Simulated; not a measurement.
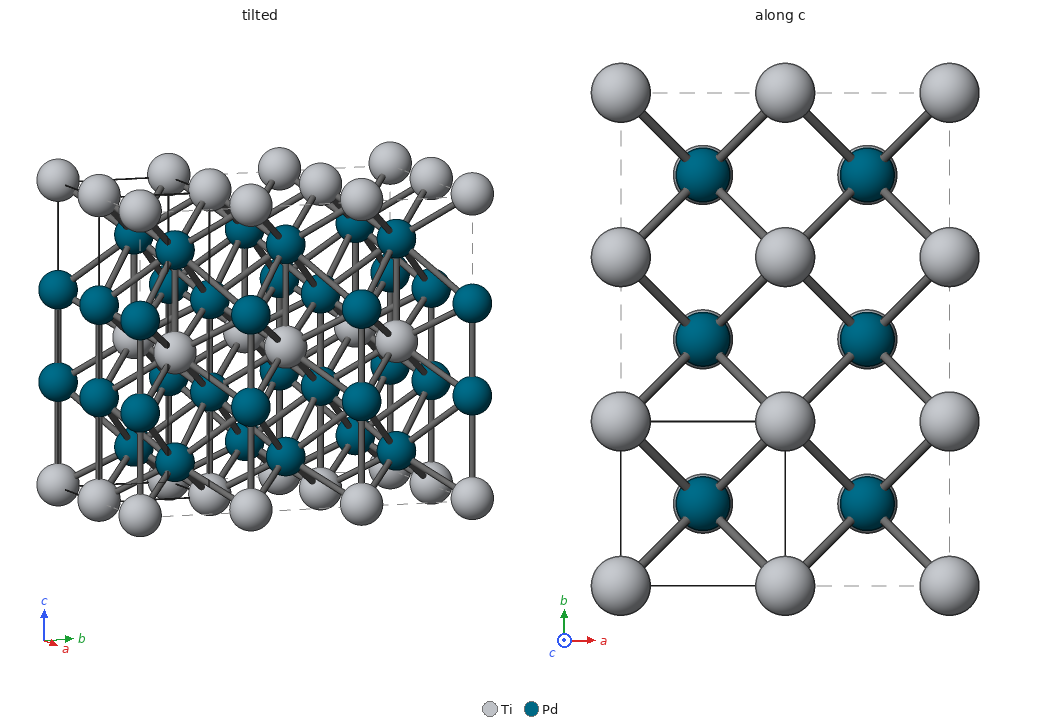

Crystal structure, ball-and-stick style, seen slightly off an axis and along the c axis. The solid box is one conventional unit cell, and 2×3×1 cells are shown.

TiPd₂, space group I4mm (No. 107), a = 3.47 Å, b = 3.47 Å, c = 9.03 Å, α = 90.00°, β = 90.00°, γ = 90.00°.

Electronic-structure method: DFT PBEsol, scalar-relativistic, plane waves, PAW. Parameters: a 420 eV plane-wave basis, k-points about 0.18 Å⁻¹ apart, Gaussian smearing of 0.1 eV, no spin polarisation.

What is the band gap, if any?

No gap: in this calculation bands cross the Fermi level.

What is the computed pressure?

The computed pressure is -21.3 GPa (stretched: it would shrink). The stress isn't hydrostatic: its largest component is 22.4 GPa in size.

The structure comes from a structure listed in the Materials Project. The cell was then strained or its atoms displaced on purpose. A calculation with the program used it as input.

At this level of theory the cell isn't at rest (stretched, at -21 GPa), so its distances can differ from those at equilibrium, the more so the softer the solid.

Timing: the PBEsol single point behind this (3 atoms in its input) took 88 s (wall time) on one thread (processor not recorded). Launch command: `dft run input.yaml --threads 1 --pin off --max-ram 1331MiB --backend cpu --events-out ev --progress --plain --runs-dir out`. The program was a development build.
